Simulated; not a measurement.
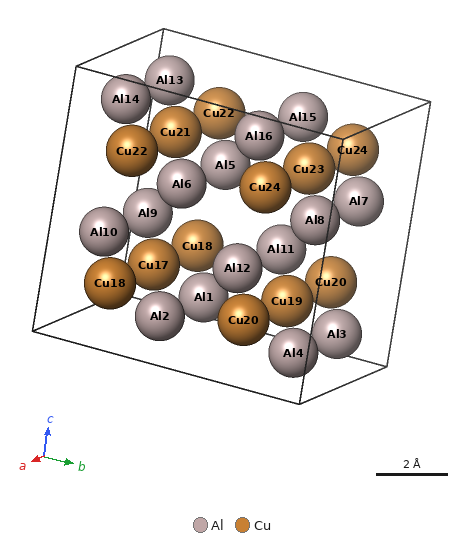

The input geometry (spheres-only view of the cell of the calculation, seen slightly off an axis; atoms are numbered from 1 in the order of the input). An atom can appear more than once, as a periodic image.

Single-point calculation of Al2Cu

System: Al2Cu (24 atoms in the cell).
Method: DFT PBE, scalar-relativistic, plane waves, PAW, no spin polarisation.

The structure derives from a Materials Project entry. It belongs to a series of runs on one base structure; here: the perfect crystal in a cell of 24 atoms. Figures and captions count atoms from 1; the log counts them from 0 in places.

**Output**
```
Engine: dft, x86_64-unknown-linux-gnu
Pseudopotentials: kind: paw
Pseudopotential: Al, paw, valence charge 3, recommended cutoff 420 eV (normal), Al.paw
Pseudopotential: Cu, paw, valence charge 19, recommended cutoff 420 eV (normal), Cu.paw
Functional definition: PBE
  parameter kappa = 0.804
  parameter beta = 0.06672455060314922
  exchange = pbe_x(kappa = kappa, mu = beta*pi^2/3)
  correlation = pbe_c(beta = beta)
Crystal: 24 atoms, lattice volume = 386.778 Å³
Basis set: ecut = 420 eV, 7631 PW (Γ), exchange–correlation on 120×120×120 points (8 copies of the dense FFT grid, shifted against one another)
Bands: 124, of which v1, the nominal top of the filled ones, is band 100 counted from 1 (99 counted from 0)
Symmetry: 128 space group operations
Space group: I4/mmm (ITA 139), of the structure as read, at distance tolerance 7.3e-5 Å
k-points: 18 of 125
Non-local potential: Al, projectors of the file, l = 0: 2, l = 1: 2, l = 2: 1
Non-local potential: Cu, projectors of the file, l = 0: 3, l = 1: 2, l = 2: 3, l = 3: 1
PAW form: soft (Blöchl's): semilocal exchange-correlation on the pseudo side does not see the compensation charge
PAW one-centre angular grid: Al, 110 points (default); XC on 64 Gauss nodes
PAW one-centre angular grid: Cu, 590 points (default); XC on 64 Gauss nodes
Initial density: superposition of atomic densities (neutral atoms: chi_scale 0, normalization atom), corrected by the library's trained network
Initial wavefunctions: pseudopotential atomic-orbital guess
Functional: x = pbe(κ = 0.804, μ = 0.2195149727645171), c = pbe(β = 0.06672455060314922)
SCF iter   1: F=—  HF=-61605.935552 eV  |F-HF|=—  |Δ(HF+E_count)|=         —  Δρ=1.43e-3  dr2=6.50e-3  ethr=1.77e-3  ⟨swp⟩=7.4  Hψ=9553  notcnv=0  defer=20
preconditioner: auto → Resta (q_TF=auto, 2.444 Å⁻¹)  ε∞=10.7  [insulator: Δε(μ)=0.209 eV  Ē_g=7.058 eV  σ=0.100 eV  W_gap=0.78  n_scr=112 (ndim 8)  ℏωp=22.0 eV  f_vac=0.002  D(μ)=1.95/eV (n_scr^D=8)  ε∞_Penn≈10.7]
SCF iter   2: F=—  HF=-61605.939277 eV  |F-HF|=—  |Δ(HF+E_count)|=   3.72e-3  Δρ=8.47e-4  dr2=2.93e-3  ethr=3.25e-6  ⟨swp⟩=2.1  Hψ=3741  notcnv=0  defer=27
SCF iter   3: F=—  HF=-61605.941268 eV  |F-HF|=—  |Δ(HF+E_count)|=   1.99e-3  Δρ=6.34e-4  dr2=1.29e-3  ethr=1.46e-6  ⟨swp⟩=2.0  Hψ=3117  notcnv=0  defer=27
SCF iter   4: F=—  HF=-61605.941828 eV  |F-HF|=—  |Δ(HF+E_count)|=   5.59e-4  Δρ=1.47e-4  dr2=9.86e-5  ethr=6.46e-7  ⟨swp⟩=2.0  Hψ=3106  notcnv=0  defer=27
SCF iter   5: F=—  HF=-61605.941807 eV  |F-HF|=—  |Δ(HF+E_count)|=   2.05e-5  Δρ=3.98e-5  dr2=6.02e-6  ethr=4.93e-8  ⟨swp⟩=2.0  Hψ=3157  notcnv=0  defer=27
SCF iter   6: F=—  HF=-61605.941806 eV  |F-HF|=—  |Δ(HF+E_count)|=   7.08e-7  Δρ=1.50e-5  dr2=6.74e-7  ethr=3.01e-9  ⟨swp⟩=2.6  Hψ=2935  notcnv=0  defer=27
SCF iter   7: F=-61605.941806 eV  HF=-61605.941806 eV  |F-HF|=7.71e-9  |Δ(HF+E_count)|=   1.37e-7  Δρ=1.11e-6  dr2=5.62e-9  ethr=5.00e-11  ⟨swp⟩=17.8  Hψ=16186  notcnv=0
SCF 1 converged in 7 iterations: F = -61605.941806 eV  dr2 = 5.62e-9
  greatest PAW one-centre occupation: 1.000 electrons in one spin orbital (limit 2), on the Cu atom at site 23 (counted from 0), in its partial waves of l = 0
SCF converged after 7 iterations
Free energy (F): -61605.941806 eV
Harris-Foulkes:  -61605.941806 eV  (|F-HF|=7.71e-9)
Internal energy: -61605.932110 eV  (E = F + TS)
E sigma→0 (E₀):  -61605.936958 eV
Entropy (-TS):   -0.009697 eV (-0.404 meV/atom)
Fermi energy:    9.069694 eV
--- Per-component energies (eV) ---
  E_band       = -3974.527225
  E_kinetic    = 2762.522549
  E_local      = -47364.388246  (includes V_loc(G=0)·N_el)
  E_nonlocal   = 3211.224738
  E_hartree    = 21191.501056
  E_xc         = -1359.961664
  E_vxc        = -1398.573331  (∫ρ·V_xc dr)
  E_paw        = -20722.859655  (= ΣΔE_a)
  E_vpaw       = -3568.309481  (= ΣTr[D̂ρ^β])
  E_aug_tail   = 0.001931  (compensation charges beyond the density's cutoff)
  E_ewald      = -19323.972820
  E_smearing   = -0.009697  (= −TS)
  E_closure    = -0.000000  (closes the sum)
  Σ components = -61605.941806   (vs F -61605.941806, Δ=0.00e0)
--- Forces (eV/Å), atoms counted from 1 ---
  atom   1  Al    -0.00000000    -0.00000000     0.00000000
  atom   2  Al    -0.00000000     0.00000000    -0.00000000
  atom   3  Al     0.00000000     0.00000000    -0.00000000
  atom   4  Al    -0.00000000    -0.00000000     0.00000000
  atom   5  Al     0.00000000    -0.00000000     0.00000000
  atom   6  Al    -0.00000000     0.00000000     0.00000000
  atom   7  Al     0.00000000     0.00000000     0.00000000
  atom   8  Al     0.00000000    -0.00000000     0.00000000
  atom   9  Al     0.00000000     0.00000000    -0.00000000
  atom  10  Al    -0.00000000     0.00000000     0.00000000
  atom  11  Al    -0.00000000     0.00000000    -0.00000000
  atom  12  Al    -0.00000000     0.00000000     0.00000000
  atom  13  Al     0.00000000     0.00000000    -0.00000000
  atom  14  Al    -0.00000000     0.00000000     0.00000000
  atom  15  Al     0.00000000     0.00000000    -0.00000000
  atom  16  Al    -0.00000000     0.00000000     0.00000000
  atom  17  Cu    -0.00000000     0.00000000     0.00000000
  atom  18  Cu     0.00000000     0.00000000     0.00000000
  atom  19  Cu    -0.00000000    -0.00000000    -0.00000000
  atom  20  Cu    -0.00000000    -0.00000000    -0.00000000
  atom  21  Cu    -0.00000000    -0.00000000     0.00000000
  atom  22  Cu    -0.00000000    -0.00000000     0.00000000
  atom  23  Cu    -0.00000000     0.00000000    -0.00000000
  atom  24  Cu    -0.00000000    -0.00000000    -0.00000000
  max |Σ_I F_I| component: 4.60e-17 eV/Å
--- Stress (GPa, compression-positive) ---
        0.052412      -0.000000       0.000000
        0.000000       0.052412       0.000000
       -0.000000      -0.000000       0.066492
  P = ⅓ Tr σ = 0.0571 GPa (0.571 kbar)
--- Band table (eV; the first three rows and the last of 18) ---
  k-point 0: bands = ["-104.6942", "-104.6942", "-104.6942", "-104.6942", "-104.6942", "-104.6942", "-104.6942", "-104.6942", "-62.0387", "-62.0387", "-62.0387", "-62.0387", "-62.0387", "-62.0387", "-62.0386", "-62.0386", "-62.0386", "-62.0386", "-62.0386", "-62.0386", "-62.0386", "-62.0386", "-62.0386", "-62.0386", "-62.0386", "-62.0386", "-62.0386", "-62.0385", "-62.0385", "-62.0385", "-62.0385", "-62.0385", "-1.0248", "1.7189", "1.7189", "1.7189", "1.7189", "2.6466", "2.6466", "2.6466", "2.6466", "2.9903", "2.9903", "2.9916", "3.3421", "3.3421", "3.3424", "4.0512", "4.0516", "4.0516", "4.6423", "4.6424", "4.6424", "4.7874", "4.7874", "4.7874", "4.7874", "4.7875", "4.7875", "4.7875", "4.7875", "5.1425", "5.1425", "5.1427", "5.1427", "5.1427", "5.1427", "5.2010", "5.2012", "5.2336", "5.2336", "5.2336", "5.2336", "5.2634", "5.2634", "5.2634", "5.2634", "5.2634", "5.2634", "5.2634", "5.2634", "5.3578", "5.3579", "5.3579", "5.4494", "5.4494", "5.4497", "7.1463", "7.1463", "7.1466", "7.1466", "7.1473", "7.1473", "9.4046", "9.4059", "9.4059", "9.7060", "9.7060", "9.7060", "9.7060", "9.7069", "9.7069", "9.7069", "9.7069", "10.6654", "10.6660", "10.6660", "11.9844", "11.9856", "11.9856", "11.9949", "11.9949", "11.9957", "12.0102", "12.0102", "12.0102", "12.0102", "12.0107", "12.0107", "12.0107", "12.0107", "12.7718", "12.7718", "12.7718"]
  k-point 1: bands = ["-104.6942", "-104.6942", "-104.6942", "-104.6942", "-104.6942", "-104.6942", "-104.6942", "-104.6942", "-62.0387", "-62.0387", "-62.0387", "-62.0387", "-62.0387", "-62.0387", "-62.0386", "-62.0386", "-62.0386", "-62.0386", "-62.0386", "-62.0386", "-62.0386", "-62.0386", "-62.0386", "-62.0386", "-62.0386", "-62.0386", "-62.0386", "-62.0385", "-62.0385", "-62.0385", "-62.0385", "-62.0385", "-0.8922", "1.0023", "1.7022", "1.7022", "1.7023", "2.4802", "2.4802", "2.4809", "2.8666", "2.8667", "2.8667", "3.3973", "3.9456", "3.9456", "3.9461", "4.0255", "4.0258", "4.0258", "4.5961", "4.6630", "4.6631", "4.7642", "4.7642", "4.7643", "4.7831", "4.7832", "4.8152", "4.8152", "4.8152", "5.1073", "5.1073", "5.1073", "5.1570", "5.1570", "5.1570", "5.1959", "5.1961", "5.2352", "5.2352", "5.2352", "5.2427", "5.2427", "5.2608", "5.2608", "5.2608", "5.2658", "5.2658", "5.2658", "5.3290", "5.3291", "5.3291", "5.4478", "5.4478", "5.4482", "5.4724", "6.7396", "6.7401", "6.7401", "7.3254", "7.3261", "7.3261", "8.8731", "8.8731", "8.8740", "9.2522", "9.2529", "9.2529", "9.7969", "9.7981", "9.7981", "9.8140", "9.8148", "10.0003", "11.1953", "11.1960", "11.1960", "11.2139", "11.2140", "11.4763", "11.4769", "11.4769", "12.1597", "12.1603", "12.6249", "12.6452", "12.6456", "12.6456", "12.6851", "12.8521", "12.8523", "13.6067", "13.6067"]
  k-point 2: bands = ["-104.6942", "-104.6942", "-104.6942", "-104.6942", "-104.6942", "-104.6942", "-104.6942", "-104.6942", "-62.0387", "-62.0387", "-62.0387", "-62.0387", "-62.0387", "-62.0387", "-62.0386", "-62.0386", "-62.0386", "-62.0386", "-62.0386", "-62.0386", "-62.0386", "-62.0386", "-62.0386", "-62.0386", "-62.0386", "-62.0386", "-62.0386", "-62.0386", "-62.0385", "-62.0385", "-62.0385", "-62.0385", "-0.4976", "0.1470", "1.7673", "1.7673", "1.7677", "2.0200", "2.0200", "2.0206", "3.3594", "3.3597", "3.3597", "3.8195", "3.8199", "3.8199", "4.1242", "4.4487", "4.5156", "4.5156", "4.5159", "4.6982", "4.6982", "4.6983", "4.7130", "4.7131", "4.7609", "4.7609", "4.8944", "4.8945", "4.8945", "5.0074", "5.0074", "5.0074", "5.1902", "5.1904", "5.2023", "5.2023", "5.2024", "5.2056", "5.2057", "5.2393", "5.2393", "5.2394", "5.2660", "5.2661", "5.2661", "5.2740", "5.2741", "5.2741", "5.2923", "5.2923", "5.2923", "5.3661", "5.3661", "5.3662", "6.4078", "6.6481", "6.6481", "6.6485", "7.5601", "7.5601", "7.5610", "7.8036", "7.8043", "7.8043", "8.0311", "8.4846", "8.4852", "8.4852", "10.1190", "10.1197", "10.2563", "10.2574", "10.2574", "10.5896", "10.5900", "10.7813", "10.7822", "10.7822", "12.5929", "12.5932", "12.5935", "12.5964", "12.7301", "12.7311", "12.7311", "13.1439", "13.1445", "13.9485", "13.9489", "13.9489", "14.2321", "14.7254"]
  k-point 17: bands = ["-104.6942", "-104.6942", "-104.6942", "-104.6942", "-104.6942", "-104.6942", "-104.6942", "-104.6942", "-62.0387", "-62.0387", "-62.0387", "-62.0387", "-62.0387", "-62.0387", "-62.0387", "-62.0387", "-62.0386", "-62.0386", "-62.0386", "-62.0386", "-62.0386", "-62.0386", "-62.0386", "-62.0386", "-62.0386", "-62.0386", "-62.0386", "-62.0386", "-62.0386", "-62.0386", "-62.0386", "-62.0386", "-0.3203", "0.5472", "1.1504", "1.1504", "1.1504", "1.1504", "3.3871", "3.3871", "3.7293", "3.7293", "3.8498", "3.8498", "3.8498", "3.8498", "3.8903", "3.8903", "4.2562", "4.4395", "4.5952", "4.5952", "4.6614", "4.6614", "4.6614", "4.6614", "4.7532", "4.7532", "4.8926", "4.8926", "4.8997", "4.8997", "4.8997", "4.8997", "4.9035", "5.0754", "5.1333", "5.1333", "5.1333", "5.1333", "5.1427", "5.1427", "5.2419", "5.2419", "5.2419", "5.2419", "5.2550", "5.3035", "5.3866", "5.3866", "5.4084", "5.4084", "5.8516", "5.8516", "5.8599", "5.8599", "5.8599", "5.8599", "6.7423", "6.7423", "7.0520", "7.0520", "7.0520", "7.0520", "7.5891", "8.1098", "8.1098", "9.1298", "9.1298", "9.4702", "9.4702", "9.4702", "9.4702", "9.6215", "9.8148", "10.3785", "11.2803", "11.5243", "11.5243", "11.5243", "11.5243", "12.1255", "12.1255", "12.2123", "13.2406", "13.2406", "13.2406", "13.2406", "13.2844", "13.2844", "14.2527", "14.2527", "14.6246", "14.6246"]
```

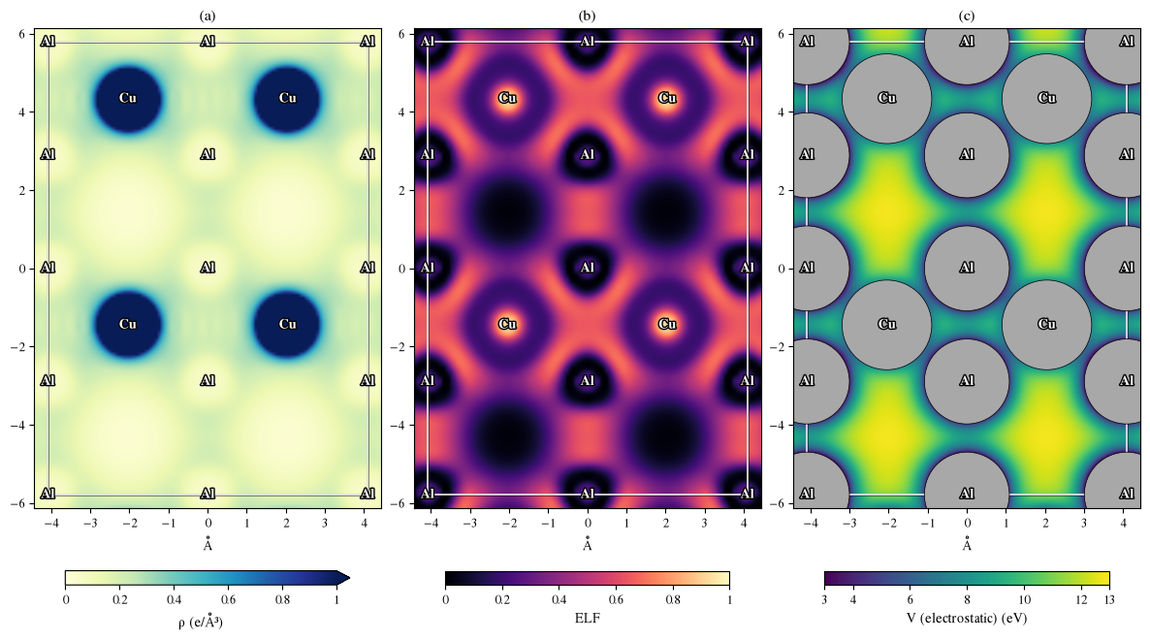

(a) valence charge density (pseudo); (b) electron localisation function; (c) electrostatic potential energy of an electron on the (011) plane of the calculation cell. Grey discs, where drawn, cover atomic cores. Al–Cu (2.50 Å): the density is about 0.31 e/Å³ at the midpoint; the ELF peaks at about 0.70 between the atoms. Away from the nuclei the density in this plane falls to 0.03 e/Å³ at its lowest. The strong features right at Cu lie inside the PAW spheres (semicore, d or f shells) and say nothing about bonding. Outside the cores the potential energy rises away from the atoms and is highest about 2.5 Å from the nearest atoms; outside the discs it spans about 9 eV, and its zero is arbitrary. The plotted fields are those of the smooth pseudo-waves, so they aren't physical inside the PAW spheres.

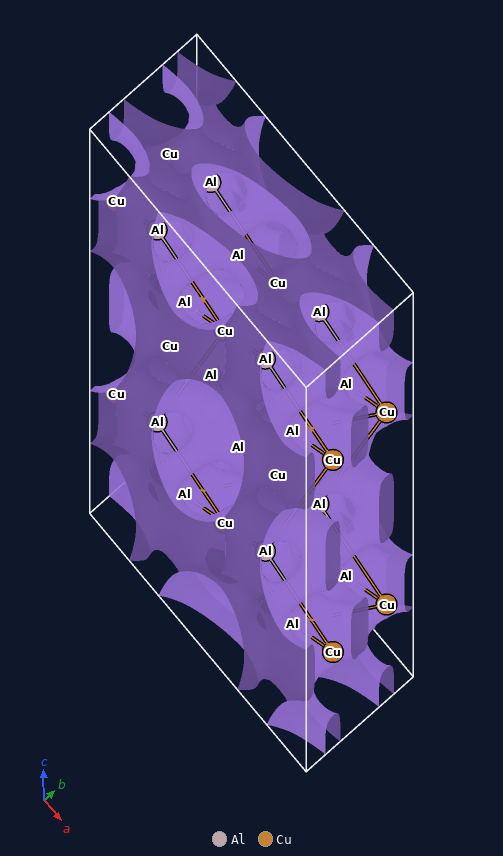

Isosurface of the electron localisation function at 0.5 (purple), seen slightly off an axis. Core shells and regions of very low density are left out. Sticks mark near contacts. The outline is the calculation cell. Profiles from the grid: Al–Cu (2.50 Å): the ELF peaks at about 0.70 between the atoms.

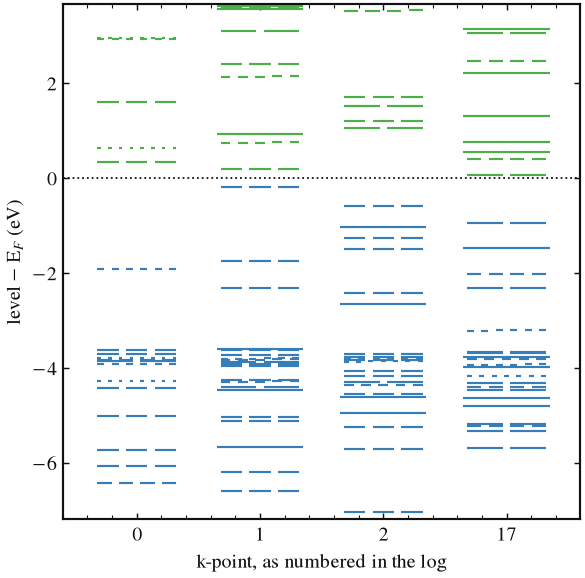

Kohn–Sham levels near the Fermi level (dotted) at the few k-points that the log prints; levels within 0.02 eV of each other stand side by side. The system is metallic on the full mesh.

The run was set up as follows.

**Input file**
```yaml
crystal:
  lattice:
    - [-4.0892560482, -4.0892560482, 5.7824626523]
    - [-4.0892560482, 4.0892560482, -5.7824626523]
    - [4.0892560482, -4.0892560482, -5.7824626523]
  atoms:
    - { symbol: Al, position: [0.25, 0.375, 0.125] }
    - { symbol: Al, position: [0.75, 0.375, 0.125] }
    - { symbol: Al, position: [0.25, 0.875, 0.125] }
    - { symbol: Al, position: [0.75, 0.875, 0.125] }
    - { symbol: Al, position: [0.25, 0.375, 0.625] }
    - { symbol: Al, position: [0.75, 0.375, 0.625] }
    - { symbol: Al, position: [0.25, 0.875, 0.625] }
    - { symbol: Al, position: [0.75, 0.875, 0.625] }
    - { symbol: Al, position: [0.25, 0.125, 0.375] }
    - { symbol: Al, position: [0.75, 0.125, 0.375] }
    - { symbol: Al, position: [0.25, 0.625, 0.375] }
    - { symbol: Al, position: [0.75, 0.625, 0.375] }
    - { symbol: Al, position: [0.25, 0.125, 0.875] }
    - { symbol: Al, position: [0.75, 0.125, 0.875] }
    - { symbol: Al, position: [0.25, 0.625, 0.875] }
    - { symbol: Al, position: [0.75, 0.625, 0.875] }
    - { symbol: Cu, position: [0.5, 0.25, 0.25] }
    - { symbol: Cu, position: [1.0, 0.25, 0.25] }
    - { symbol: Cu, position: [0.5, 0.75, 0.25] }
    - { symbol: Cu, position: [1.0, 0.75, 0.25] }
    - { symbol: Cu, position: [0.5, 0.25, 0.75] }
    - { symbol: Cu, position: [1.0, 0.25, 0.75] }
    - { symbol: Cu, position: [0.5, 0.75, 0.75] }
    - { symbol: Cu, position: [1.0, 0.75, 0.75] }
basis:
  ecutwfc: 420
  xc_grid: 2
kpoints:
  mp_grid: { grid: [5, 5, 5], shift: [0.0, 0.0, 0.0] }
hamiltonian:
  xc: pbe
scf:
  occupations: { method: gaussian, width: 0.1 }
output:
  forces: true
  stress: true
  eigenvalues: true
  write_density: true
  write_potential: true
  elf: true
  volumetric_format: npy
```

Command:
```bash
dft run input.yaml --threads 4 --pin off --max-ram 10240MiB --backend cpu --events-out ev --progress --plain --runs-dir out
```

**Key numbers**

```json
{"quantity": "outcome", "value": "converged"}
{"quantity": "space group (tolerance 0.01 Å)", "value": "Fm-3m (225)"}
{"quantity": "electrons treated", "value": "200"}
{"quantity": "free energy", "value": "−61605.9418 eV"}
{"quantity": "Fermi energy", "value": "9.070 eV"}
{"quantity": "gap on the k-point mesh", "value": "none (metallic)"}
{"quantity": "pressure", "value": "0.06 GPa"}
{"quantity": "largest force (length of the vector)", "value": "under 0.001 eV/Å"}
{"quantity": "hardware", "value": "4 threads of AMD EPYC (Zen 3), 32 GiB of memory available, shared host"}
{"quantity": "wall time", "value": "32 s (CPU time 2 min)"}
{"quantity": "peak memory", "value": "1.7 GiB"}
```
